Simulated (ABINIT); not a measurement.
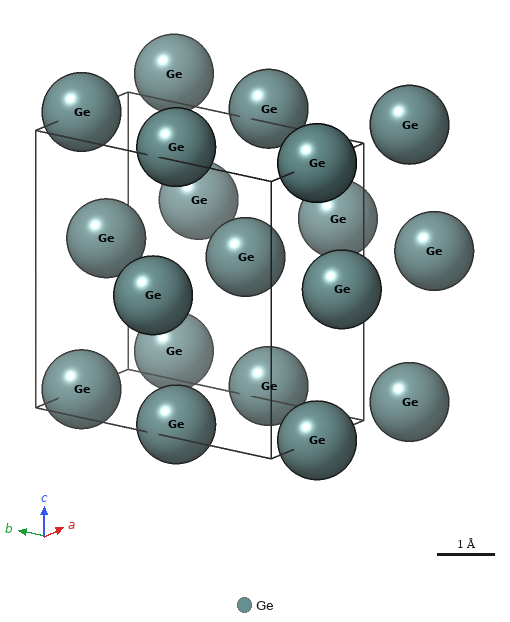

*The structure (spheres-only view of the cell of the calculation, repeated 2 × 1 × 1, seen at an oblique angle).*

## Single-point calculation, with input and output: Ge

System: Ge (4 atoms in the cell).
Method: Kohn-Sham DFT of a periodic cell, PW91, JTH PAW PBE v2.0, no spin polarisation (ABINIT 10.8.3).

The structure derives from a Materials Project entry.

## Input file
```
# Pseudopotentials
pp_dirpath "./"
pseudos "Ge.GGA_PBE-JTH.xml"

# Structure
acell 3*1.0 Angstrom
rprim
     0.0000000000     0.0000000000    -2.7948252900
     0.0000000000    -5.1489794400     0.0000000000
    -5.1489794400     0.0000000000     0.0000000000
ntypat 1
znucl 32
natom 4
typat 1 1 1 1
xred
     0.2460187400     0.5001320900     0.9980508000
     0.7619437900     0.9996037300     0.5058475900
     0.9960187400     0.5001320900     0.4980508000
     0.4960187400     0.0001320900     0.9980508000
chkprim 0
chksymtnons 0
tolsym 1.0e-6

# Plane-wave basis
ecut 16.0
pawecutdg 32.0
pawxcdev 0

# k points
kptopt 1
ngkpt 7 4 4
nshiftk 1
shiftk 0.0 0.0 0.0

# Exchange and correlation
ixc -109134

# Bands and occupations
nband 34
occopt 3
tsmear 0.00183747

# SCF cycle
nstep 100
tolvrs 1.0e-9

# Output
iomode 3
prtwf 0
prtden 0
prteig 0
prtebands 0
enunit 2
```

Machine: 1 thread of Arm Neoverse V1, 24 GiB of memory available, shared host.

Run as:
```bash
abinit run.abi > log 2>&1
```

## The program's output
```
.Version 10.8.3 of ABINIT
 Symmetries : space group P1 (#  1); Bravais aP (primitive triclinic)
================================================================================
 Values of the parameters that define the memory need of the present run
     intxc =       0    ionmov =       0      iscf =      17    lmnmax =      18
     lnmax =       6     mgfft =      36  mpssoang =       3    mqgrid =    3001
     natom =       4  nloc_mem =       2    nspden =       1   nspinor =       1
    nsppol =       1      nsym =       1    n1xccc =       1    ntypat =       1
    occopt =       3   xclevel =       2
       mpw =        1550          nfft =       25920          nkpt =          58
 PAW method is used; the additional fine FFT grid is defined by:
   mgfftf=        50    nfftf =     75000
================================================================================
================================================================================

--------------------------------------------------------------------------------
------------- Echo of variables that govern the present computation ------------
--------------------------------------------------------------------------------
 -outvars: echo values of preprocessed input variables --------
            acell      1.8897261259E+00  1.8897261259E+00  1.8897261259E+00 Bohr
              amu      7.26100000E+01
          chkprim           0
      chksymtnons           0
             ecut      1.60000000E+01 Hartree
           enunit           2
                       outvar_i_n : Printing only first  50 k-points.
              ixc     -109134
                       outvar_i_n : Printing only first  50 k-points.
         kptrlatt        7    0    0      0    4    0      0    0    4
          kptrlen      3.69701806E+01
            natom           4
            nband          34
            ngfft          20      36      36
          ngfftdg          30      50      50
             nkpt          58
            nstep         100
             nsym           1
           ntypat           1
                       prtocc : prtvol=0, do not print more k-points.
           occopt           3
        pawecutdg      3.20000000E+01 Hartree
         pawxcdev           0
           prtden           0
        prtebands           0
           prteig           0
            prtwf           0
            rprim      0.0000000000E+00  0.0000000000E+00 -2.7948252900E+00
                       0.0000000000E+00 -5.1489794400E+00  0.0000000000E+00
                      -5.1489794400E+00  0.0000000000E+00  0.0000000000E+00
          spgroup           1
           tolsym      1.00000000E-06
           tolvrs      1.00000000E-09
           tsmear      1.83747000E-03 Hartree
            typat      1  1  1  1
           useylm           1
                       outvars : Printing only first  50 k-points.
           xangst     -5.1389430493E+00 -2.5751698487E+00 -6.8757939637E-01
                      -2.6045988407E+00 -5.1469390539E+00 -2.1294997739E+00
                      -2.5644533293E+00 -2.5751698487E+00 -2.7836983639E+00
                      -5.1389430493E+00 -6.8012869423E-04 -1.3862857189E+00
            xcart     -9.7111949398E+00 -4.8663657417E+00 -1.2993367489E+00
                      -4.9219784767E+00 -9.7263051986E+00 -4.0241713578E+00
                      -4.8461144550E+00 -4.8663657417E+00 -5.2604275248E+00
                      -9.7111949398E+00 -1.2852569625E-03 -2.6197003409E+00
             xred      2.4601874000E-01  5.0013209000E-01  9.9805080000E-01
                       7.6194379000E-01  9.9960373000E-01  5.0584759000E-01
                       9.9601874000E-01  5.0013209000E-01  4.9805080000E-01
                       4.9601874000E-01  1.3209000000E-04  9.9805080000E-01
            znucl       32.00000

================================================================================

 chkinp: Checking input parameters for consistency.

================================================================================
== DATASET  1 ==================================================================

--- !DatasetInfo
iteration_state: {dtset: 1, }
dimensions: {natom: 4, nkpt: 58, mband: 34, nsppol: 1, nspinor: 1, nspden: 1, mpw: 1550, }
cutoff_energies: {ecut:  16.0, pawecutdg:  32.0, }
electrons: {nelect:   5.60000000E+01, charge:   0.00000000E+00, occopt:   3.00000000E+00, tsmear:   1.83747000E-03, }
meta: {optdriver: 0, ionmov: 0, optcell: 0, iscf: 17, paral_kgb: 0, }
...

 Real(R)+Recip(G) space primitive vectors, cartesian coordinates (Bohr,Bohr^-1):
 R(1)=  0.0000000  0.0000000 -5.2814544  G(1)=  0.0000000  0.0000000 -0.1893418
 R(2)=  0.0000000 -9.7301610  0.0000000  G(2)=  0.0000000 -0.1027732  0.0000000
 R(3)= -9.7301610  0.0000000  0.0000000  G(3)= -0.1027732  0.0000000  0.0000000
 Unit cell volume ucvol=  5.0002715E+02 bohr^3
 Angles (23,13,12)=  9.00000000E+01  9.00000000E+01  9.00000000E+01 degrees

 Coarse grid specifications (used for wave-functions):

 getcut: wavevector=  0.0000  0.0000  0.0000  ngfft=  20  36  36
         ecut(hartree)=     16.000   => boxcut(ratio)=   2.05474

 Fine grid specifications (used for densities):

 getcut: wavevector=  0.0000  0.0000  0.0000  ngfft=  30  50  50
         ecut(hartree)=     32.000   => boxcut(ratio)=   2.01795

--- Pseudopotential description ------------------------------------------------
- pspini: atom type   1  psp file is ./Ge.GGA_PBE-JTH.xml
 Pseudopotential format is: paw10
 basis_size (lnmax)=  6 (lmn_size= 18), orbitals=   0   0   1   1   2   2
 Spheres core radius: rc_sph= 2.30476891
 Shapefunction is SIN type: shapef(r)=[sin(pi*r/rshp)/(pi*r/rshp)]**2
 Radius for shape functions =  1.99988291
 Compensation charge density is not taken into account in XC energy/potential

   4.53893937E+03                                ecore*ucvol(ha*bohr**3)
--------------------------------------------------------------------------------

================================================================================

--- !BeginCycle
iteration_state: {dtset: 1, }
solver: {iscf: 17, nstep: 100, nline: 4, wfoptalg: 10, }
tolerances: {tolvrs: 1.00E-09, }
...

     iter   Etot(hartree)      deltaE(h)  residm     nres2
 ETOT  1  -380.28474417175    -3.803E+02 4.741E+00 2.107E+00
 ETOT  2  -382.66990890113    -2.385E+00 3.283E-01 3.802E-01
 ETOT  3  -382.66977376736     1.351E-04 8.783E-02 1.073E-01
 ETOT  4  -382.66923264842     5.411E-04 8.169E-02 8.043E-03
 ETOT  5  -382.66916719885     6.545E-05 2.598E-02 6.634E-04
 ETOT  6  -382.66922717479    -5.998E-05 1.878E-02 4.782E-04
 ETOT  7  -382.66926914869    -4.197E-05 4.319E-03 3.563E-04
 ETOT  8  -382.66927219838    -3.050E-06 5.319E-03 3.344E-05
 ETOT  9  -382.66928311399    -1.092E-05 1.572E-03 4.201E-05
 ETOT 10  -382.66928719670    -4.083E-06 2.453E-03 2.287E-05
 ETOT 11  -382.66928783516    -6.385E-07 8.683E-04 1.354E-05
 ETOT 12  -382.66928773865     9.651E-08 1.135E-03 7.228E-06
 ETOT 13  -382.66928772753     1.111E-08 4.916E-04 4.916E-06
 ETOT 14  -382.66928771005     1.748E-08 1.089E-03 1.622E-06
 ETOT 15  -382.66928768547     2.459E-08 2.411E-04 7.140E-07
 ETOT 16  -382.66928767680     8.665E-09 9.775E-04 2.136E-07
 ETOT 17  -382.66928768566    -8.856E-09 2.117E-04 6.016E-08
 ETOT 18  -382.66928769636    -1.070E-08 8.198E-04 3.060E-07
 ETOT 19  -382.66928770090    -4.544E-09 1.813E-04 4.614E-07
 ETOT 20  -382.66928769587     5.034E-09 6.343E-04 1.997E-07
 ETOT 21  -382.66928769327     2.601E-09 1.519E-04 7.569E-08
 ETOT 22  -382.66928769155     1.719E-09 4.425E-04 2.981E-08
 ETOT 23  -382.66928769064     9.123E-10 1.249E-04 3.733E-09
 ETOT 24  -382.66928769296    -2.321E-09 2.765E-04 1.503E-08
 ETOT 25  -382.66928769350    -5.430E-10 1.012E-04 9.225E-09
 ETOT 26  -382.66928769345     5.519E-11 1.706E-04 6.840E-09
 ETOT 27  -382.66928769350    -5.656E-11 9.395E-05 8.258E-09
 ETOT 28  -382.66928769360    -9.720E-11 1.407E-04 1.069E-08
 ETOT 29  -382.66928769356     3.547E-11 9.107E-05 8.689E-09
 ETOT 30  -382.66928769358    -1.228E-11 1.247E-04 9.819E-09
 ETOT 31  -382.66928769358    -4.547E-12 8.771E-05 9.634E-09
 ETOT 32  -382.66928769363    -4.559E-11 1.030E-04 1.069E-08
 ETOT 33  -382.66928769376    -1.386E-10 8.395E-05 9.969E-09
 ETOT 34  -382.66928769349     2.741E-10 8.193E-05 5.144E-09
 ETOT 35  -382.66928769343     6.219E-11 7.988E-05 5.251E-09
 ETOT 36  -382.66928769356    -1.291E-10 6.394E-05 1.048E-08
 ETOT 37  -382.66928769346     9.339E-11 7.555E-05 5.255E-09
 ETOT 38  -382.66928769333     1.373E-10 4.934E-05 3.606E-10

 At SCF step   38       nres2   =  3.61E-10 < tolvrs=  1.00E-09 =>converged.

 Cartesian components of stress tensor (hartree/bohr^3)
  sigma(1 1)= -9.83966468E-05  sigma(3 2)=  2.24909562E-07
  sigma(2 2)= -9.12273533E-05  sigma(3 1)=  3.64410125E-06
  sigma(3 3)= -1.48854052E-04  sigma(2 1)=  5.93421191E-08

--- !ResultsGS
iteration_state: {dtset: 1, }
comment   : Summary of ground state results
lattice_vectors:
- [  0.0000000,   0.0000000,  -5.2814544, ]
- [  0.0000000,  -9.7301610,   0.0000000, ]
- [ -9.7301610,   0.0000000,   0.0000000, ]
lattice_lengths: [   5.28145,    9.73016,    9.73016, ]
lattice_angles: [ 90.000,  90.000,  90.000, ] # degrees, (23, 13, 12)
lattice_volume:   5.0002715E+02
convergence: {deltae:  1.373E-10, res2:  3.606E-10, residm:  4.934E-05, diffor: null, }
etotal    :  -3.82669288E+02
entropy   :   0.00000000E+00
fermie    :   3.41080229E-01
cartesian_stress_tensor: # hartree/bohr^3
- [ -9.83966468E-05,   5.93421191E-08,   3.64410125E-06, ]
- [  5.93421191E-08,  -9.12273533E-05,   2.24909562E-07, ]
- [  3.64410125E-06,   2.24909562E-07,  -1.48854052E-04, ]
pressure_GPa:   3.3195E+00
xred      :
- [  2.4602E-01,   5.0013E-01,   9.9805E-01, Ge]
- [  7.6194E-01,   9.9960E-01,   5.0585E-01, Ge]
- [  9.9602E-01,   5.0013E-01,   4.9805E-01, Ge]
- [  4.9602E-01,   1.3209E-04,   9.9805E-01, Ge]
cartesian_forces: # hartree/bohr
- [ -2.89368511E-04,   1.80171937E-05,   2.55681248E-04, ]
- [  3.27503462E-03,  -2.53845673E-04,   7.74762250E-04, ]
- [ -5.47638050E-05,   2.28211420E-04,  -5.46052407E-04, ]
- [ -2.93090230E-03,   7.61705994E-06,  -4.84391092E-04, ]
force_length_stats: {min:   3.86563908E-04, max:   3.37498828E-03, mean:   1.83164326E-03, }
...

 Integrated electronic density in atomic spheres:
 ------------------------------------------------
 Atom  Sphere_radius  Integrated_density
    1        2.30477         12.25617785
    2        2.30477         12.25617974
    3        2.30477         12.25866311
    4        2.30477         12.25424488

================================================================================

 ----iterations are completed or convergence reached----

 Mean square residual over all n,k,spin=   14.592E-08; max=  49.341E-06
 reduced coordinates (array xred) for    4 atoms
       0.246018740000      0.500132090000      0.998050800000
       0.761943790000      0.999603730000      0.505847590000
       0.996018740000      0.500132090000      0.498050800000
       0.496018740000      0.000132090000      0.998050800000
 rms dE/dt=  1.2523E-02; max dE/dt=  3.1834E-02; dE/dt below (all hartree)
    1       0.000988955758      0.000190308638     -0.002848318846
    2       0.003730458384     -0.002454960819      0.031833897344
    3      -0.003245363955      0.002235532292     -0.000565577297
    4      -0.002919702535      0.000089113663     -0.028550867837

 cartesian coordinates (angstrom) at end:
    1     -5.13894304927555    -2.57516984869423    -0.68757939636593
    2     -2.60459884068355    -5.14693905391731    -2.12949977385045
    3     -2.56445332927555    -2.57516984869423    -2.78369836386593
    4     -5.13894304927555    -0.00068012869423    -1.38628571886593

 cartesian forces (hartree/bohr) at end:
    1     -0.00028936851056     0.00001801719367     0.00025568124818
    2      0.00327503461686    -0.00025384567327     0.00077476225028
    3     -0.00005476380499     0.00022821141966    -0.00054605240657
    4     -0.00293090230132     0.00000761705994    -0.00048439109189
 frms,max,avg= 1.3139670E-03 3.2750346E-03  -3.362E-06  1.541E-06 -6.843E-05 h/b

 cartesian forces (eV/Angstrom) at end:
    1     -0.01487992708553     0.00092648134917     0.01314765840539
    2      0.16840905116988    -0.01305326934857     0.03983987673920
    3     -0.00281606807726     0.01173510302880    -0.02807914371554
    4     -0.15071305600709     0.00039168497060    -0.02490839142904
 frms,max,avg= 6.7566900E-02 1.6840905E-01  -1.729E-04  7.926E-05 -3.519E-03 e/A
 length scales=  1.889726125908  1.889726125908  1.889726125908 bohr
              =  1.000000000000  1.000000000000  1.000000000000 angstroms
 Fermi (or HOMO) energy (hartree) =   0.34108   Average Vxc (hartree)=  -0.38625
 Eigenvalues (hartree) for nkpt=  58  k points:
 kpt#   1, nband= 34, wtk=  0.00893, kpt=  0.0000  0.0000  0.0000 (reduced coord)
  -0.57503   -0.57329   -0.57308   -0.57281   -0.57219   -0.57165   -0.56898   -0.56873
  -0.56847   -0.56836   -0.56807   -0.56792   -0.56787   -0.56780   -0.56765   -0.56765
  -0.56762   -0.56745   -0.56577   -0.56338   -0.15335    0.00875    0.00900    0.11928
   0.11984    0.18495    0.24948    0.25039    0.46095    0.55992    0.56607    0.61294
   0.61484    0.63470
      occupation numbers for kpt#   1
   2.00000    2.00000    2.00000    2.00000    2.00000    2.00000    2.00000    2.00000
   2.00000    2.00000    2.00000    2.00000    2.00000    2.00000    2.00000    2.00000
   2.00000    2.00000    2.00000    2.00000    2.00000    2.00000    2.00000    2.00000
   2.00000    2.00000    2.00000    2.00000    0.00000    0.00000    0.00000    0.00000
   0.00000    0.00000
 prteigrs : prtvol=0 or 1, do not print more k-points.

 Fermi (or HOMO) energy (eV) =   9.28127   Average Vxc (eV)= -10.51051
 Eigenvalues (   eV  ) for nkpt=  58  k points:
 kpt#   1, nband= 34, wtk=  0.00893, kpt=  0.0000  0.0000  0.0000 (reduced coord)
 -15.64738  -15.60006  -15.59424  -15.58704  -15.57008  -15.55551  -15.48286  -15.47589
 -15.46879  -15.46576  -15.45791  -15.45387  -15.45242  -15.45057  -15.44666  -15.44643
 -15.44581  -15.44098  -15.39528  -15.33022   -4.17291    0.23819    0.24496    3.24575
   3.26101    5.03274    6.78874    6.81350   12.54307   15.23614   15.40360   16.67888
  16.73062   17.27116
 prteigrs : prtvol=0 or 1, do not print more k-points.

--- !EnergyTerms
iteration_state     : {dtset: 1, }
comment             : Components of total free energy in Hartree
kinetic             :  2.59792962558823E+01
hartree             :  6.91074918279122E+01
xc                  : -9.29537408414630E+00
Ewald energy        : -2.24061528501084E+02
psp_core            :  9.07738592829401E+00
local_psp           : -2.44062816118477E+02
PAW spherical_terms : -9.41315249398485E+00
internal            : -3.82668697185604E+02
'-kT*entropy'       : -5.88451035363285E-04
total_energy        : -3.82669285636640E+02
total_energy_eV     : -1.04129617359322E+04
...

--- !EnergyTermsDC
iteration_state     : {dtset: 1, }
comment             : '"Double-counting" decomposition of free energy'
band_energy         : -2.05708123487637E+01
Ewald energy        : -2.24061528501084E+02
psp_core            :  9.07738592829401E+00
xc_dc               : -6.66964679612631E+01
PAW spherical_terms : -8.04172763594742E+01
internal            : -3.82668699242291E+02
'-kT*entropy'       : -5.88451035363285E-04
total_energy_dc     : -3.82669287693327E+02
total_energy_dc_eV  : -1.04129617918975E+04
...

--- !EnergyTermsWithPAWCore
iteration_state     : {dtset: 1, }
comment             : 'Components of total free energy, including PAW core contributions'
Total energy        : -8.39784007516845E+03
Total energy DC     : -8.39784007722514E+03
Total energy (eV)   : -2.28516869917387E+05
Total energy DC (eV): -2.28516869973352E+05
...

 Cartesian components of stress tensor (hartree/bohr^3)
  sigma(1 1)= -9.83966468E-05  sigma(3 2)=  2.24909562E-07
  sigma(2 2)= -9.12273533E-05  sigma(3 1)=  3.64410125E-06
  sigma(3 3)= -1.48854052E-04  sigma(2 1)=  5.93421191E-08

-Cartesian components of stress tensor (GPa)         [Pressure=  3.3195E+00 GPa]
- sigma(1 1)= -2.89492929E+00  sigma(3 2)=  6.61706775E-03
- sigma(2 2)= -2.68400140E+00  sigma(3 1)=  1.07213160E-01
- sigma(3 3)= -4.37943742E+00  sigma(2 1)=  1.74590542E-03

== END DATASET(S) ==============================================================
================================================================================

 -outvars: echo values of variables after computation  --------
            acell      1.8897261259E+00  1.8897261259E+00  1.8897261259E+00 Bohr
           etotal     -3.8266928769E+02
            fcart     -2.8936851056E-04  1.8017193668E-05  2.5568124818E-04
                       3.2750346169E-03 -2.5384567327E-04  7.7476225028E-04
                      -5.4763804988E-05  2.2821141966E-04 -5.4605240657E-04
                      -2.9309023013E-03  7.6170599425E-06 -4.8439109189E-04
            rprim      0.0000000000E+00  0.0000000000E+00 -2.7948252900E+00
                       0.0000000000E+00 -5.1489794400E+00  0.0000000000E+00
                      -5.1489794400E+00  0.0000000000E+00  0.0000000000E+00
           strten     -9.8396646768E-05 -9.1227353312E-05 -1.4885405232E-04
                       2.2490956156E-07  3.6441012504E-06  5.9342119150E-08
           xangst     -5.1389430493E+00 -2.5751698487E+00 -6.8757939637E-01
                      -2.6045988407E+00 -5.1469390539E+00 -2.1294997739E+00
                      -2.5644533293E+00 -2.5751698487E+00 -2.7836983639E+00
                      -5.1389430493E+00 -6.8012869423E-04 -1.3862857189E+00
             xred      2.4601874000E-01  5.0013209000E-01  9.9805080000E-01
                       7.6194379000E-01  9.9960373000E-01  5.0584759000E-01
                       9.9601874000E-01  5.0013209000E-01  4.9805080000E-01
                       4.9601874000E-01  1.3209000000E-04  9.9805080000E-01
 Calculation completed.
```

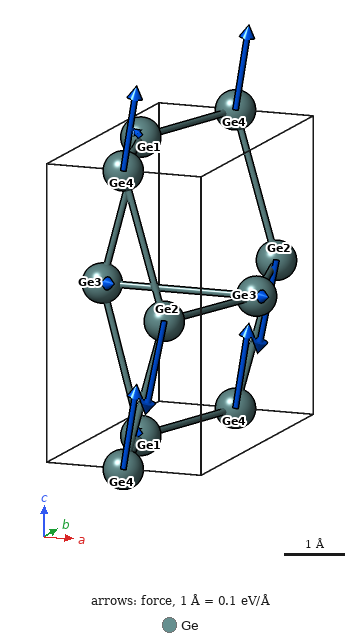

*Forces on the atoms as blue arrows (ball-and-stick view of the cell of the calculation, seen slightly off an axis; atoms are numbered from 1 in the order of the input).*

The largest act on Ge2 (0.17 eV/Å); Ge4 (0.15 eV/Å). The geometry is not a stationary point of this energy.

## Key numbers

| quantity | value |
| --- | --- |
| outcome | converged |
| space group (tolerance 0.01 Å) | Pm (6) |
| electrons treated | 56 |
| free energy | −10412.9618 eV |
| Fermi energy | 9.281 eV |
| gap on the k-point mesh | none (metallic) |
| pressure | 3.32 GPa |
| largest force (length of the vector) | 0.174 eV/Å |
| wall time | 5.4 min |
| peak memory | 0.18 GiB |

## Remarks

Points of doubt noted for this run: cutoff too low for stress.
